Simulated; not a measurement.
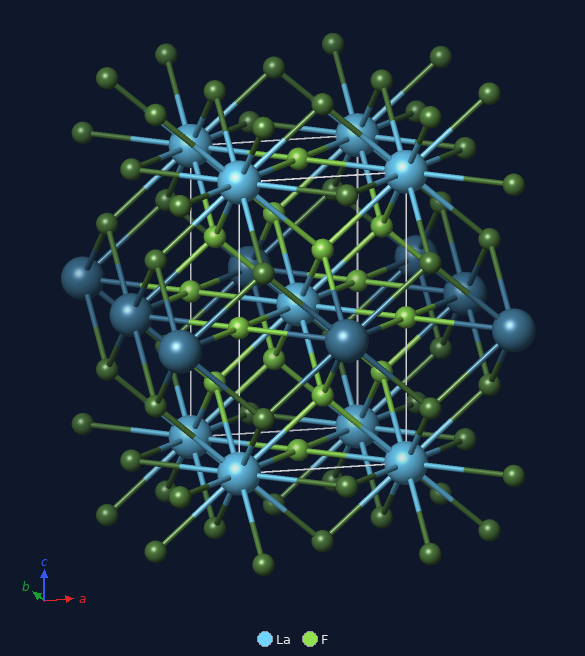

Crystal structure, ball-and-stick style, seen slightly off an axis. The edges of the conventional unit cell are marked. Atoms of adjacent cells appear where they bond to atoms in the box, in fainter colours.

LaF3, space group I4/mmm (No. 139), a = 3.887 Å, b = 3.887 Å, c = 6.676 Å, α = 90.00°, β = 90.00°, γ = 90.00°. Source of the structure: an entry, possibly a prediction, of the Crystallography Open Database. Earlier steps of the study, as a rule a relaxation of our own, may have changed the cell and positions, so they can lie some per cent off the listed ones. The program was used for an electronic-structure calculation on it.

This one geometry was computed with an electronic-structure code (DFT, plane waves, PAW) at five levels of theory: PBE with spin-orbit coupling, HSE06, PBEsol, LDA and r2SCAN.

Q: Which level gives the highest pressure at this volume, and what does that say about its equilibrium volume?

A: Highest: PBE with spin-orbit coupling (0.0 GPa), which points to the largest equilibrium volume. Lowest, with the smallest volume: LDA (-11.1 GPa). Levels within 0.5 GPa of each other can't be told apart.

Q: How does the band gap change with the level of theory?

A: LDA: a gap of 4.85 eV on the k-mesh; PBE with spin-orbit coupling: a gap of 4.85 eV on the k-mesh; PBEsol: a gap of 4.87 eV on the k-mesh; r2SCAN: a gap of 5.67 eV on the k-mesh; HSE06: a gap of 7.38 eV on the k-mesh.

Q: Collect the results in a table.

A:
| level | cutoff (eV) | k-mesh of the run's cell | gap (eV) | pressure (GPa) |
| --- | --- | --- | --- | --- |
| PBE with spin-orbit coupling | 420 | 12×12×12 | 4.85 | 0.0 |
| HSE06 | 420 | 6×6×6 | 7.38 | -3.1 |
| PBEsol | 420 | 12×12×12 | 4.87 | -6.1 |
| LDA | 420 | 12×12×12 | 4.85 | -11.1 |
| r2SCAN | 500 | 12×12×12 | 5.67 | -3.5 |

Gaps are taken on the k-mesh, the band path or extra points of each run.

Wall time of the runs with 4 atoms in the input, where recorded: PBEsol single point, 13 s; LDA single point, 14 s; r2SCAN single point, 37 s; HSE06 single point, 83 s. They ran on 2 threads of Arm Neoverse N1. Launch command: `dft run input.yaml --threads 2 --pin off --max-ram 3072MiB --backend cpu --events-out ev --progress --plain --runs-dir out`. This isn't a like-for-like benchmark. The hosts were shared, and the program was a development build.
